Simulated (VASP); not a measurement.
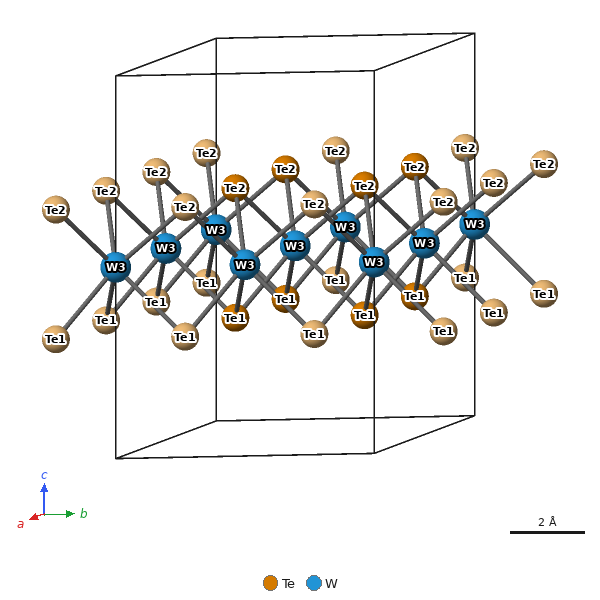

The structure (ball-and-stick view of the 2 × 2 repeat of the cell, with the vacuum cut short, seen slightly off an axis; neighbours outside the cell are drawn fainter; atoms are numbered from 1 in the order of the input). Near neighbours in the crystal (not all of them lie inside the picture): Te has 3 W at 2.73 Å; W has 6 Te at 2.73 Å.

**WTe2: a changed input and its effect**

System: WTe2 (P-6m2, 3 atoms in the cell).
Method of run 1: Kohn-Sham DFT of a periodic cell, PBE, VASP PAW PBE potentials, recommended, no spin polarisation (VASP 6.6.1).

The structure derives from a Materials Project entry. 

### INCAR, run 1
```
ALGO = Normal
EDIFF = 1E-7
ENCUT = 520
GGA = PE
ISIF = 2
ISMEAR = 0
LASPH = T
LCHARG = F
LREAL = F
LWAVE = F
NBANDS = 20
NELM = 100
PREC = Accurate
SIGMA = 0.1
```

### KPOINTS, run 1
```
k-points
0
Gamma
  6 6 1
```

### POSCAR, run 1
```
Te2W
1.0
    3.5605951590      0.0000000000      0.0000000000
   -1.7802975795      3.0835658603      0.0000000000
    0.0000000000      0.0000000000     17.3823901800
Te W
2 1
Direct
    0.3333333333      0.6666666667      0.8968331300
    0.3333333333      0.6666666667      0.1031668700
    0.0000000000      0.0000000000      0.0000000000
```

Launched with:
```bash
cat potpaw_PBE.64/Te/POTCAR potpaw_PBE.64/W_sv/POTCAR > POTCAR
mpirun -np 1 vasp_std > vasp.out
```

Hardware: 1 thread of Intel Xeon (Sapphire Rapids), 176 GiB of memory available, shared host.

### OSZICAR and lines of OUTCAR (run 1)
```
N       E                     dE             d eps       ncg     rms          rms(c)
DAV:   1     0.149157002104E+03    0.14916E+03   -0.11543E+04   336   0.107E+03
DAV:   2    -0.902432691796E+01   -0.15818E+03   -0.15359E+03   372   0.234E+02
DAV:   3    -0.198281915574E+02   -0.10804E+02   -0.10711E+02   372   0.558E+01
DAV:   4    -0.201223792091E+02   -0.29419E+00   -0.29394E+00   408   0.947E+00
DAV:   5    -0.201261161827E+02   -0.37370E-02   -0.37369E-02   388   0.106E+00    0.186E+01
DAV:   6    -0.196214850249E+02    0.50463E+00   -0.32606E+00   304   0.109E+01    0.777E+00
DAV:   7    -0.195367121498E+02    0.84773E-01   -0.18736E+00   328   0.625E+00    0.363E+00
DAV:   8    -0.194283439016E+02    0.10837E+00   -0.46617E-01   320   0.378E+00    0.109E+00
DAV:   9    -0.194283868988E+02   -0.42997E-04   -0.48690E-02   352   0.117E+00    0.756E-01
DAV:  10    -0.194260871187E+02    0.22998E-02   -0.10659E-02   340   0.706E-01    0.112E-01
DAV:  11    -0.194259515787E+02    0.13554E-03   -0.45661E-04   344   0.142E-01    0.105E-01
DAV:  12    -0.194259347479E+02    0.16831E-04   -0.67739E-05   364   0.416E-02    0.507E-02
DAV:  13    -0.194258293193E+02    0.10543E-03   -0.16814E-04   324   0.467E-02    0.332E-02
DAV:  14    -0.194258433619E+02   -0.14043E-04   -0.53177E-06   368   0.105E-02    0.213E-02
DAV:  15    -0.194258849392E+02   -0.41577E-04   -0.22078E-05   296   0.136E-02    0.132E-02
DAV:  16    -0.194259040703E+02   -0.19131E-04   -0.21748E-06   344   0.693E-03    0.614E-03
DAV:  17    -0.194259608970E+02   -0.56827E-04   -0.15042E-06   332   0.596E-03    0.946E-03
DAV:  18    -0.194259888256E+02   -0.27929E-04   -0.10113E-06   336   0.498E-03    0.332E-03
DAV:  19    -0.194260020232E+02   -0.13198E-04   -0.56358E-07   288   0.193E-03    0.732E-04
DAV:  20    -0.194260039053E+02   -0.18821E-05   -0.62273E-08   296   0.720E-04    0.294E-04
DAV:  21    -0.194260043809E+02   -0.47563E-06   -0.15233E-08   240   0.331E-04    0.116E-04
DAV:  22    -0.194260044559E+02   -0.75003E-07   -0.18421E-09   216   0.136E-04
   1 F= -.19426004E+02 E0= -.19426004E+02  d E =-.449528E-13
[... from OUTCAR:]
  free energy    TOTEN  =       -19.42600446 eV
  energy without entropy =      -19.42600446  energy(sigma->0) =      -19.42600446
 E-fermi :   0.7461     XC(G=0):  -4.8050     alpha+bet : -5.2701
  free  energy   TOTEN  =       -19.4260044559 eV
  energy  without entropy=      -19.4260044559  energy(sigma->0) =      -19.42600446
```

For run 2 the input was changed thus:
```diff
-ALGO = Normal
-EDIFF = 1E-7
+EDIFF = 1E-6
+NELM = 60
+ALGO = Fast
-NELM = 100
-k-points
+Automatic mesh
-    0.3333333333      0.6666666667      0.8968331300
-    0.3333333333      0.6666666667      0.1031668700
+    0.3333333300      0.6666666700      0.8968331300
+    0.3333333300      0.6666666700      0.1031668700
```

Predict how the results change.

The energy doesn't change within 0.01 meV per atom. The SCF takes 20 iterations against 22.

### OSZICAR and lines of OUTCAR (run 2)
```
N       E                     dE             d eps       ncg     rms          rms(c)
DAV:   1     0.149157002145E+03    0.14916E+03   -0.11543E+04   336   0.107E+03
DAV:   2    -0.902432690532E+01   -0.15818E+03   -0.15359E+03   372   0.234E+02
DAV:   3    -0.198281915566E+02   -0.10804E+02   -0.10711E+02   372   0.558E+01
DAV:   4    -0.201223792089E+02   -0.29419E+00   -0.29394E+00   408   0.947E+00
DAV:   5    -0.201261161825E+02   -0.37370E-02   -0.37369E-02   388   0.106E+00    0.186E+01
RMM:   6    -0.196108483866E+02    0.51527E+00   -0.17533E+00   313   0.775E+00    0.805E+00
RMM:   7    -0.194791545605E+02    0.13169E+00   -0.41908E-01   341   0.279E+00    0.310E+00
RMM:   8    -0.194293980013E+02    0.49757E-01   -0.21442E-01   318   0.282E+00    0.712E-01
RMM:   9    -0.194259218668E+02    0.34761E-02   -0.19997E-02   372   0.912E-01    0.207E-01
RMM:  10    -0.194259423113E+02   -0.20445E-04   -0.53302E-03   376   0.419E-01    0.135E-01
RMM:  11    -0.194259092566E+02    0.33055E-04   -0.19442E-03   358   0.275E-01    0.977E-02
RMM:  12    -0.194258179389E+02    0.91318E-04   -0.48980E-04   338   0.158E-01    0.676E-02
RMM:  13    -0.194258519997E+02   -0.34061E-04   -0.10129E-04   413   0.712E-02    0.339E-02
RMM:  14    -0.194258523064E+02   -0.30667E-06   -0.75458E-05   346   0.421E-02    0.132E-02
RMM:  15    -0.194258855689E+02   -0.33263E-04   -0.18449E-05   330   0.194E-02    0.133E-02
RMM:  16    -0.194259343425E+02   -0.48774E-04   -0.51993E-06   289   0.111E-02    0.546E-03
RMM:  17    -0.194259842785E+02   -0.49936E-04   -0.36303E-06   295   0.967E-03    0.631E-03
RMM:  18    -0.194259978137E+02   -0.13535E-04   -0.94859E-07   245   0.497E-03    0.273E-03
RMM:  19    -0.194260035705E+02   -0.57568E-05   -0.42917E-07   229   0.301E-03    0.120E-03
RMM:  20    -0.194260044236E+02   -0.85318E-06   -0.90943E-08   175   0.174E-03
   1 F= -.19426004E+02 E0= -.19426004E+02  d E =-.449478E-13
[... from OUTCAR:]
  free energy    TOTEN  =       -19.42600442 eV
  energy without entropy =      -19.42600442  energy(sigma->0) =      -19.42600442
 E-fermi :   0.7461     XC(G=0):  -4.8082     alpha+bet : -5.2701
  free  energy   TOTEN  =       -19.4260044236 eV
  energy  without entropy=      -19.4260044236  energy(sigma->0) =      -19.42600442
```

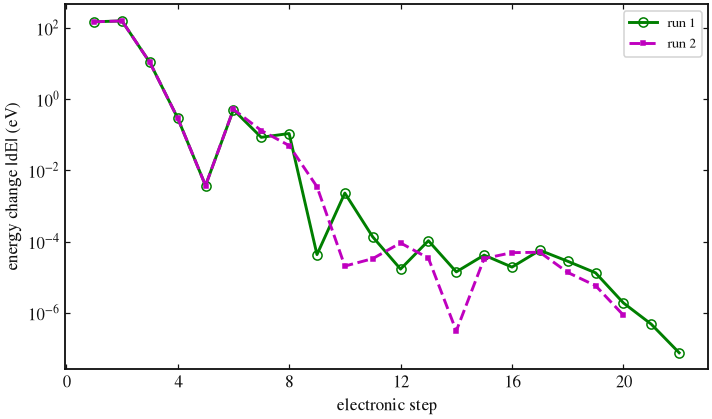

Convergence of the two runs: energy change |dE| against the electronic step. Run 1 takes 22 steps in all, and run 2 takes 20.

### The two runs side by side

| quantity | run 1 | run 2 |
| --- | --- | --- |
| outcome | converged | converged |
| free energy per atom (eV) | −6.4753 | −6.4753 |
| gap on the mesh (eV) | 1.01 | 1.01 |
| pressure (GPa) | 0.51 | 0.51 |
| largest force (eV/Å) | 0.310 | 0.310 |
| SCF iterations | 22 | 20 |
| irreducible k-points | 7 | 7 |
| plane waves at Γ | 5177 | 5177 |

For both runs: Spin–orbit coupling is left out, which matters for W.

Time and hardware: of two timed runs behind this (PBE single point; inputs of 3 atoms), the shorter took 60 s of wall time and the longer 66 s, on one MPI rank of Intel Xeon Platinum 8488C (Sapphire Rapids). The machines were shared with other jobs, which can slow a run.
